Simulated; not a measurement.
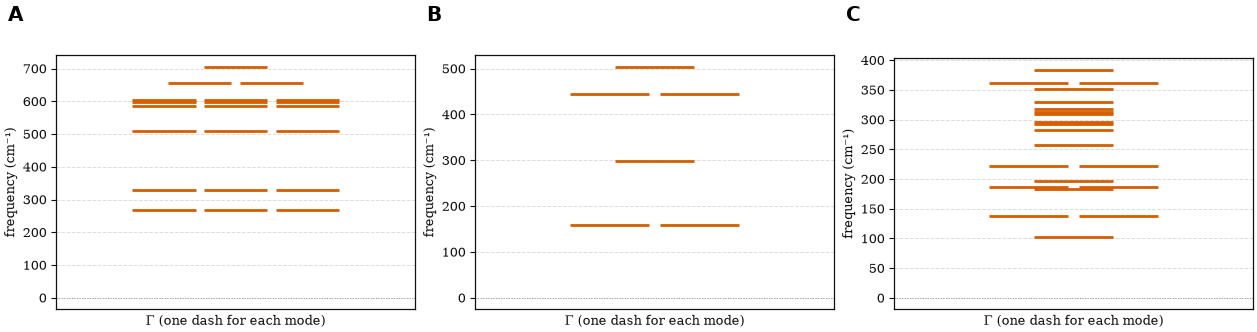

Each panel shows the zone-centre optical phonon frequencies (the three acoustic modes are left out) for one of these solids: ScAl₃N₄, P-43m (No. 215), 11.4 Å³/atom; Ti₂O, P-3m1 (No. 164), 11.9 Å³/atom; TiSi, Cmmm (No. 65), 14.2 Å³/atom.

Computed with an electronic-structure code: harmonic phonon frequencies at the zone centre with atoms at rest in the given cell, without the long-range term of polar modes, the three translations left out, imaginary frequencies are negative; plane waves with PAW datasets, Γ-centred k mesh. Level: PBEsol, no spin polarisation.

Match the panels to the solids.

Answer. A is ScAl₃N₄ (modes from 267.2 to 704.9 cm⁻¹); B is Ti₂O (modes from 159.4 to 503.6 cm⁻¹); C is TiSi (modes from 103.0 to 384.0 cm⁻¹).

For Ti₂O, limits of the calculation: metal sensitive to the k mesh; no spin polarisation, a magnetic state may lie lower.

For TiSi, limits of the calculation: metal sensitive to the k mesh; symmetry narrowed by fft grid.

Run times: 3 timed runs behind this (PBEsol phonon) took 2 to 5.6 min of wall time each, on 1 to 4 threads of various AMD EPYC, Arm Neoverse and Intel Xeon processors. The hosts were shared with other jobs. The program was a development build.
